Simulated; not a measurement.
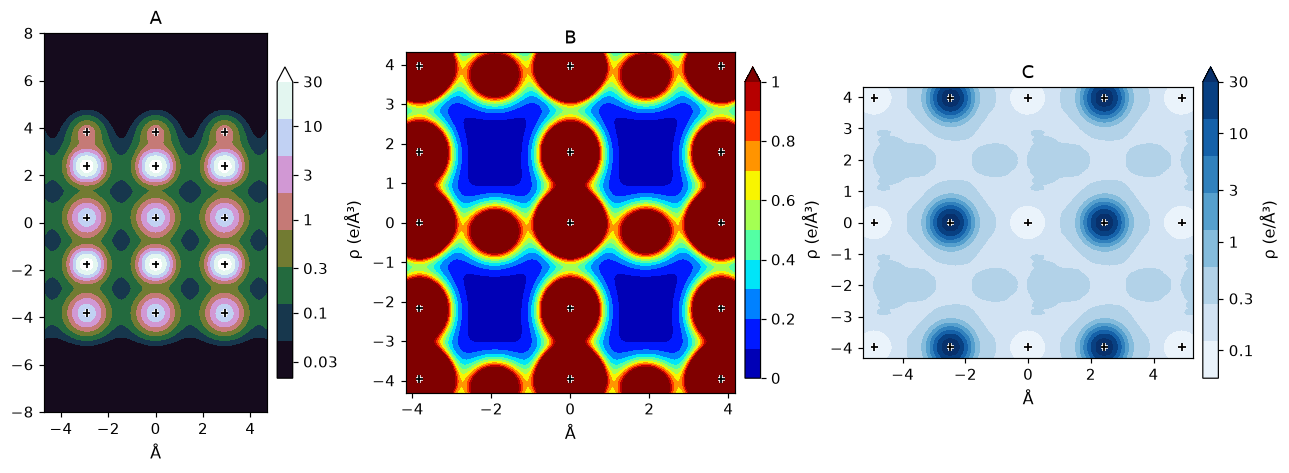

The valence electron density of 3 systems, each on a plane through atoms (crosses mark nuclei in the plane).

Computed with an electronic-structure code, DFT PBEsol, scalar-relativistic, plane waves, PAW.

System 1: Nb2O5, the (100) plane of the conventional cell. Space group C2/m; a cell that goes back to a database of computed crystals (as listed there, or changed since), not necessarily the ambient phase.

```
CELL_PARAMETERS angstrom
12.86818 0.00000 0.02036
0.00000 3.82041 0.00000
-0.05191 0.00000 3.95799
ATOMIC_POSITIONS crystal
Nb 0.85338 0.00000 0.93762
Nb 0.35338 0.50000 0.93762
Nb 0.14662 0.00000 0.06238
Nb 0.64662 0.50000 0.06238
O 0.85114 0.00000 0.48675
O 0.35114 0.50000 0.48675
O 0.14886 0.00000 0.51325
O 0.64886 0.50000 0.51325
O 0.00000 0.00000 0.00000
O 0.50000 0.50000 0.00000
O 0.68485 0.00000 0.00376
O 0.18485 0.50000 0.00376
O 0.31515 0.00000 0.99624
O 0.81515 0.50000 0.99624
```

System 2: AlNi2, the (11̄0) plane of the conventional cell. Space group P-3m1; a cell that goes back to a database of computed crystals (as listed there, or changed since), not necessarily the ambient phase; computed without spin polarisation.

System 3: Ni4HO4 (slab), the (100) plane of the calculation cell, a cut from vacuum to vacuum. Relaxed with some atoms or directions held in place (force components of up to 0.8 eV/Å remain); spin-polarised.

**Which map belongs to which system?**

Panel A is system 3, Ni4HO4: the plane holds O, Ni and H. Ni–H (1.43 Å): ρ at the midpoint is about 1.9 e/Å³. Panel B is system 1, Nb2O5: the plane holds Nb and O. Nb–O (1.78 Å): ρ is about 1.5 e/Å³ halfway. Panel C is system 2, AlNi2: the plane holds Al and Ni. Al–Ni (2.43 Å): ρ is about 0.32 e/Å³ halfway.

Wall times: PBEsol single point (14 atoms), 16 s on 2 threads; PBEsol cell relaxation (6 atoms), 2.1 min on one thread; PBEsol relaxation (9 atoms), 5.2 min on 2 threads. They ran on Arm Neoverse V2. Launch command of the longest: `dft run input.yaml --threads 2 --pin off --max-ram 5120MiB --backend cpu --events-out ev --progress --plain --runs-dir out`. This isn't a like-for-like benchmark. The hosts were shared, so the times are rough. The program was a development build.
